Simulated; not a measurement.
Single-point calculation, with input and output: ZrO$_{2}$

ZrO$_{2}$ (12 atoms in the cell), computed with DFT, PBE, plane waves, PAW.

The structure derives from an entry of the Crystallography Open Database. The run did not end well. Figures and captions count atoms from 1; the log counts them from 0 in places.

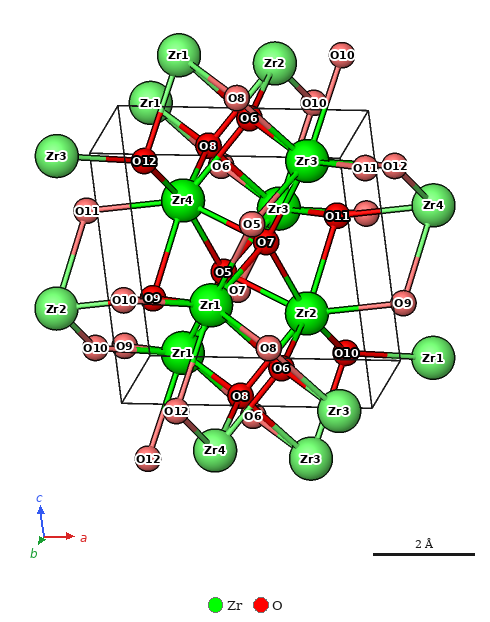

**Figure 1.** The structure (ball-and-stick view of the cell of the calculation, seen at an oblique angle; neighbours outside the cell are drawn fainter; atoms are numbered from 1 in the order of the input). An atom can appear more than once, as a periodic image. Near neighbours in the periodic cell (some may lie outside the picture): Zr has 7 O at 2.02 to 2.21 Å; O has 4 Zr at 2.11 to 2.19 Å; O has 3 Zr at 2.02 to 2.21 Å.

Input file:
```yaml
crystal:
  lattice:
    - [4.9914487239, 0.0, 0.0904639145]
    - [0.0, 5.2297307963, 0.0]
    - [-0.7298825583, 0.0, 5.0145692148]
  atoms:
    - { symbol: Zr, position: [0.2758284694, 0.0382396333, 0.2143064761] }
    - { symbol: Zr, position: [0.7241715306, 0.5382396333, 0.2856935239] }
    - { symbol: Zr, position: [0.7241715306, 0.9617603667, 0.7856935239] }
    - { symbol: Zr, position: [0.2758284694, 0.4617603667, 0.7143064761] }
    - { symbol: O, position: [0.443712545, 0.7614727713, 0.4891631368] }
    - { symbol: O, position: [0.556287455, 0.2614727713, 0.0108368632] }
    - { symbol: O, position: [0.556287455, 0.2385272287, 0.5108368632] }
    - { symbol: O, position: [0.443712545, 0.7385272287, 0.9891631368] }
    - { symbol: O, position: [0.0937017589, 0.3778850664, 0.3036897938] }
    - { symbol: O, position: [0.9062982411, 0.8778850664, 0.1963102062] }
    - { symbol: O, position: [0.9062982411, 0.6221149336, 0.6963102062] }
    - { symbol: O, position: [0.0937017589, 0.1221149336, 0.8036897938] }
basis:
  ecutwfc: 420
kpoints:
  mp_grid: { grid: [6, 6, 6] }
hamiltonian:
  xc: pbe
scf:
  occupations: { method: gaussian, width: 0.02 }
  mixing: { algorithm: anderson, beta: 1.0, ndim: 1, preconditioner: none }
  max_iter: 50
output:
  forces: true
  eigenvalues: true
  stress: true
```

Run on 4 threads of AMD EPYC (Zen 3), 189 GiB of memory available, shared host.

Run as:
```bash
dft run input.yaml --threads 4 --pin off --max-ram 10240MiB --backend cpu --events-out ev --progress --plain --runs-dir out
```

What the program printed:
```
Engine: dft, x86_64-unknown-linux-gnu
Pseudopotentials: kind: paw
Pseudopotential: Zr, paw, valence charge 12, recommended cutoff 420 eV (normal), Zr.paw
Pseudopotential: O, paw, valence charge 6, recommended cutoff 420 eV (normal), O.paw
Functional definition: PBE
  parameter kappa = 0.804
  parameter beta = 0.06672455060314922
  exchange = pbe_x(kappa = kappa, mu = beta*pi^2/3)
  correlation = pbe_c(beta = beta)
Crystal: 12 atoms, lattice volume = 131.245 Å³
Basis set: ecut = 420 eV, 2575 PW (Γ), exchange–correlation on 72×72×72 points (8 copies of the dense FFT grid, shifted against one another)
Bands: 60, of which v1, the nominal top of the filled ones, is band 48 counted from 1 (47 counted from 0)
Symmetry: 4 space group operations
Space group: P21/c (ITA 14), of the structure as read, at distance tolerance 5.1e-5 Å
k-points: 80 of 216
Non-local potential: Zr, projectors of the file, l = 0: 3, l = 1: 2, l = 2: 2, l = 3: 2
Non-local potential: O, projectors of the file, l = 0: 2, l = 1: 2, l = 2: 1
PAW form: soft (Blöchl's): semilocal exchange-correlation on the pseudo side does not see the compensation charge
PAW one-centre angular grid: Zr, 590 points (default); XC on 64 Gauss nodes
PAW one-centre angular grid: O, 110 points (default); XC on 64 Gauss nodes
Initial density: superposition of atomic densities (neutral atoms: chi_scale 0, normalization atom), corrected by the library's trained network
Initial wavefunctions: pseudopotential atomic-orbital guess
Functional: x = pbe(κ = 0.804, μ = 0.2195149727645171), c = pbe(β = 0.06672455060314922)
SCF iter   1: F=—  HF=-21295.534737 eV  |F-HF|=—  |Δ(HF+E_count)|=         —  Δρ=4.00e-3  dr2=9.42e-3  ethr=1.77e-3  ⟨swp⟩=5.3  Hψ=18126  notcnv=0  defer=13
SCF iter   2: F=—  HF=-21295.544465 eV  |F-HF|=—  |Δ(HF+E_count)|=   9.73e-3  Δρ=5.32e-3  dr2=3.63e-2  ethr=9.81e-6  ⟨swp⟩=2.3  Hψ=9937  notcnv=0  defer=418
SCF iter   3: F=—  HF=-21295.611234 eV  |F-HF|=—  |Δ(HF+E_count)|=   6.68e-2  Δρ=1.57e-2  dr2=3.29e-1  ethr=9.81e-6  ⟨swp⟩=3.1  Hψ=10993  notcnv=0  defer=418
SCF iter   4: F=—  HF=-21296.247408 eV  |F-HF|=—  |Δ(HF+E_count)|=   6.36e-1  Δρ=4.73e-2  dr2=3.05e0  ethr=9.81e-6  ⟨swp⟩=4.8  Hψ=15491  notcnv=0  defer=434
SCF iter   5: F=—  HF=-21302.582939 eV  |F-HF|=—  |Δ(HF+E_count)|=    6.34e0  Δρ=1.53e-1  dr2=3.36e1  ethr=9.81e-6  ⟨swp⟩=6.0  Hψ=17804  notcnv=0  defer=387
SCF iter   6: F=—  HF=-21373.074316 eV  |F-HF|=—  |Δ(HF+E_count)|=    7.05e1  Δρ=4.95e-1  dr2=4.03e2  ethr=9.81e-6  ⟨swp⟩=10.2  Hψ=24931  notcnv=0  defer=436
SCF iter   7: F=—  HF=-22311.711959 eV  |F-HF|=—  |Δ(HF+E_count)|=    9.39e2  Δρ=1.30e0  dr2=4.11e3  ethr=9.81e-6  ⟨swp⟩=23.2  Hψ=73708  notcnv=0  defer=627
SCF iter   8: F=—  HF=-28279.565247 eV  |F-HF|=—  |Δ(HF+E_count)|=    5.97e3  Δρ=2.30e0  dr2=1.54e4  ethr=9.81e-6  ⟨swp⟩=46.0  Hψ=164461  notcnv=378  defer=950
SCF iter   9: F=—  HF=-34875.924460 eV  |F-HF|=—  |Δ(HF+E_count)|=    6.60e3  Δρ=2.75e0  dr2=2.35e4  ethr=9.81e-6  ⟨swp⟩=45.9  Hψ=183185  notcnv=118  defer=944
SCF iter  10: F=—  HF=-36072.984108 eV  |F-HF|=—  |Δ(HF+E_count)|=    1.20e3  Δρ=2.81e0  dr2=2.37e4  ethr=9.81e-6  ⟨swp⟩=45.8  Hψ=187445  notcnv=139  defer=945
```

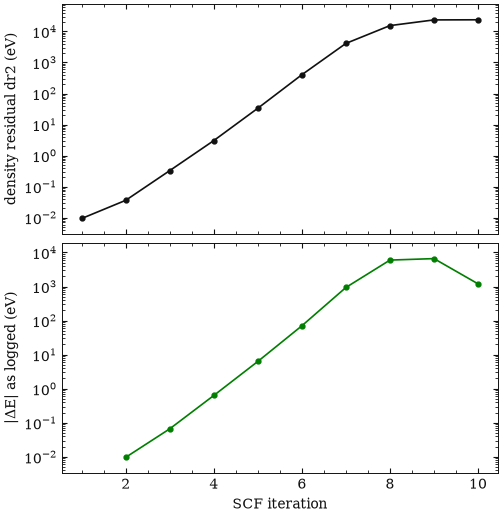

**Figure 2.** Convergence of the self-consistent field: density residual dr2 and size of the energy change against the SCF iteration. The run ended after 10 iterations.

Outcome:

| quantity | value |
| --- | --- |
| outcome | stopped at the time limit |
| space group (tolerance 0.01 Å) | P2₁/c (14) |
| wall time | 2 min (CPU time 7.7 min) |
| peak memory | 0.77 GiB |

What went wrong:

The input was spoiled on purpose: mixing far too strong (`scf.mixing`). Undamped mixing lets the charge slosh. The run was cut off by its time limit, so the output is incomplete.
